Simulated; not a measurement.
Input file:

```
crystal:
  lattice:
    - [-2.0701581488, 2.0701581488, 2.9070120003]
    - [2.0701581488, -2.0701581488, 2.9070120003]
    - [2.0701581488, 2.0701581488, -2.9070120003]
  atoms:
    - { symbol: Cu, position: [0.5, 0.5, 0.0] }
    - { symbol: Al, position: [0.25, 0.75, 0.5] }
    - { symbol: Al, position: [0.75, 0.25, 0.5] }
hamiltonian:
  xc: pbesol
  pseudopotentials: { kind: paw }
kpoints:
  mp_grid: { grid: [9, 9, 9] }
scf:
  occupations: { method: fermi_dirac, width: 0.05 }
output:
  forces: true
  stress: true
  eigenvalues: true
  write_density: true
  write_potential: true
  elf: true
  volumetric_format: npy
```

Launched as:

```sh
dft run input.yaml --threads 2 --pin off --max-ram 5632MiB --backend cpu --events-out ev --progress --plain --runs-dir out
```

Below, planes, directions and counts refer to the conventional cell (a = 4.14 Å, b = 4.14 Å, c = 5.81 Å, α = 90.00°, β = 90.00°, γ = 90.00°).

Space group I4/mmm; a cell that goes back to a database of computed crystals (as listed there, or changed since), not necessarily the ambient phase; computed pressure about −5 GPa in this cell.

These are results of an electronic-structure code, Kohn-Sham DFT of a periodic cell, PBEsol, built-in PAW, not measurements.

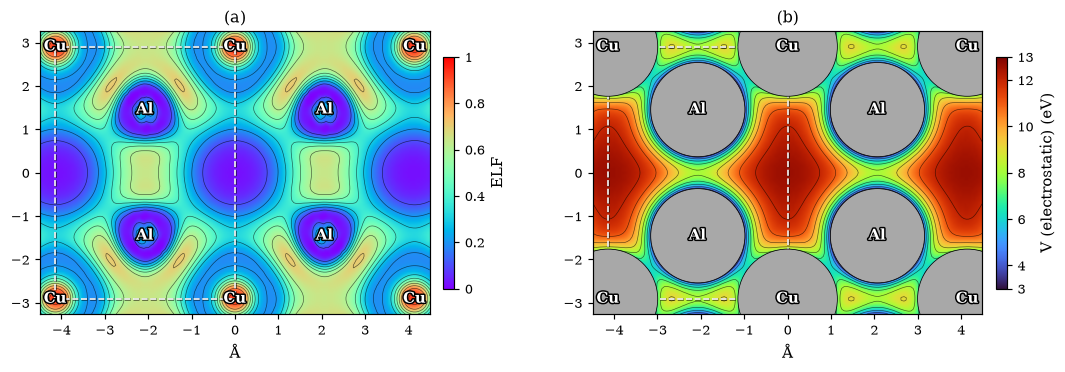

Al2Cu. (a) electron localisation function; (b) electrostatic potential (local pseudopotential plus Hartree) felt by an electron on the (010) plane of the conventional cell. Grey discs cover the atomic cores in the potential map.

Core electrons are frozen (PAW), and the valence fields are smoothed inside the atomic spheres.

Q: What do the fields say about this system?

A:
- Atoms in the plane: Cu and Al.
- Al–Cu (2.53 Å): the ELF peaks at about 0.70 between the atoms.
- The features right at Cu lie inside the PAW spheres, where the map follows smoothed inner orbitals and isn't to be read closely.
- Outside the cores the potential energy rises away from the atoms and is highest about 2.5 Å from the nearest atoms; its zero is arbitrary.

Q: Metal or insulator at this level of theory?

A: It is metallic or semimetallic at this level of theory: no gap opens.
